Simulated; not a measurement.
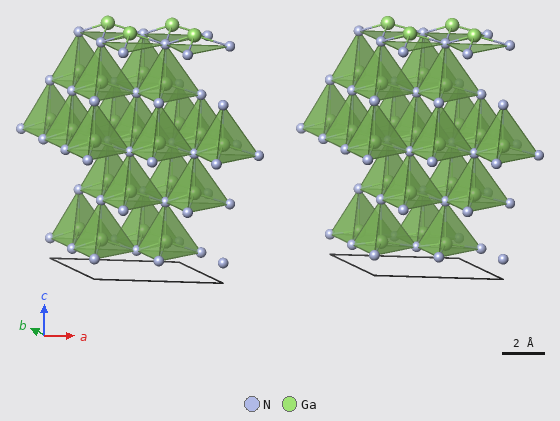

Two geometries of a slab of composition GaN (cut from the F-43m phase), drawn at one scale. One is the start of a relaxation, the other its converged end. Style: polyhedral. Shown: the 2 × 2 repeat of the cell, outlined in the plane, without the vacuum, slightly off an axis.

Method: DFT PBEsol, scalar-relativistic, plane waves, PAW. Set-up: plane-wave cutoff 420 eV; k-point mesh 9 × 9 × 1; occupations gaussian; smearing width 0.05 eV; no spin polarisation; dipole correction; atoms relaxed in a fixed cell; force threshold 0.02 eV/Å; at most 60 steps.

Which of the two is the end point?

The right one is the relaxed one. Case: (1 1 1) slab, atoms relaxed. The slab is the (1 1 1) face of GaN. The largest move relative to the structure's centre is that of an N atom, 0.19 Å along the normal (+c). By element the largest moves are N 0.19 Å, Ga 0.11 Å. The lattice vectors keep their values. Near-neighbour distances that change, for instance: Ga–N 1.948 → 2.092 Å, Ga–N 1.948 → 2.045 Å, Ga–N 1.948 → 1.870 Å, Ga–N 1.948 → 2.022 Å. Among the angles between lasting bonds that change: N–Ga–N 109.5° → 100.9°, N–Ga–N 109.5° → 116.5°, Ga–N–Ga 109.5° → 116.5°. The energy falls by 0.318 eV per cell of the calculation in 6 geometry steps. The largest force component goes from 2.1 to 0.0084 eV/Å.

Cost: the PBEsol relaxation behind this (10 atoms in its input) took 6.6 min of wall time on one thread of Intel Xeon at 2.5 GHz (Skylake/Cascade Lake), with a peak memory of 0.5 GiB. Launch command: `dft run input.yaml --threads 1 --pin off --max-ram 2560MiB --backend cpu --events-out ev --progress --plain --runs-dir out`. The host was shared with other jobs. The program was a development build.
